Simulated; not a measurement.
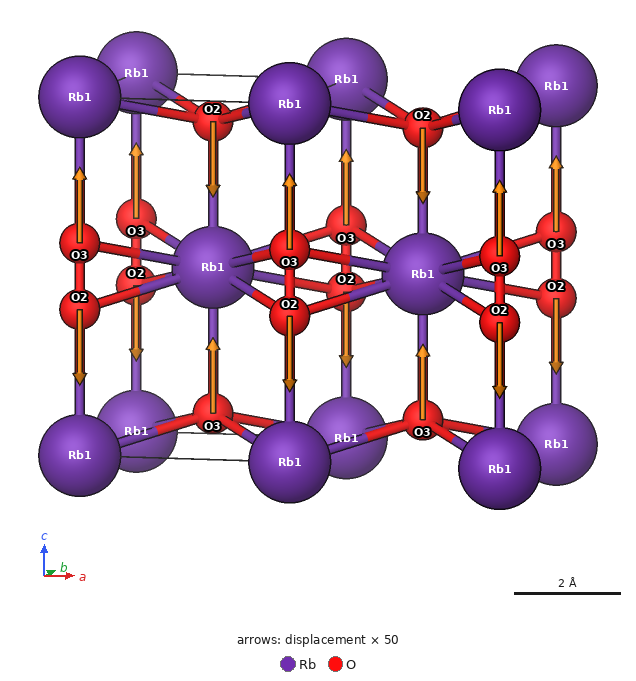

A relaxation of a crystal of RbO2 (a generated structure, set up in I4/mmm) (coarse preliminary run). The starting structure is drawn; orange arrows show the displacements (the part carried along by the change of the cell is left out), magnified 50 times.

The picture is a ball-and-stick view of the conventional cell (2 times the calculation's cell), repeated 2 × 1 × 1 with one cell outlined, seen slightly off an axis. Lengths and directions refer to the drawn axes.

Case: Cs → Rb on all its sites, cell and atoms relaxed.

Theory: DFT PBEsol, scalar-relativistic, plane waves, PAW. Set-up: plane-wave cutoff 420 eV; k-point mesh 6 × 6 × 6; occupations gaussian; smearing width 0.1 eV; collinear spin; cell and atoms relaxed; force threshold 0.05 eV/Å; at most 60 steps.

Which element moves most?

Oxygen: up to 0.030 Å, against 0.000 Å for rubidium.

What did the optimiser do to the structure, and how much energy did it gain?

The largest moves relative to the cell, 0.030 Å, are those of O2 and O3. O2 goes along −c. Rb stays in place. Cell: a = b 4.138 → 4.079 Å (−1.4 %), c 6.868 → 6.874 Å (+0.1 %). Volume −2.8 %. Among the contacts that change: O2–O3 1.270 → 1.330 Å, Rb1–O2 2.994 → 2.960 Å, Rb1–O2 (another image) 2.799 → 2.772 Å. The space group stays I4/mmm (No. 139). Over 3 accepted moves (4 points after the start) the energy falls by 30.5 meV per atom. The largest force component goes from 3 to 0.0086 eV/Å. The pressure goes from 2.54 to −0.12 GPa. At 1 point the geometry stayed and the basis and grid were re-selected for the new cell (energy shift of 1.6 meV per atom at most each time). The run took 18 s on 1 thread of Arm Neoverse V1, on a shared host, peak memory 0.34 GiB.
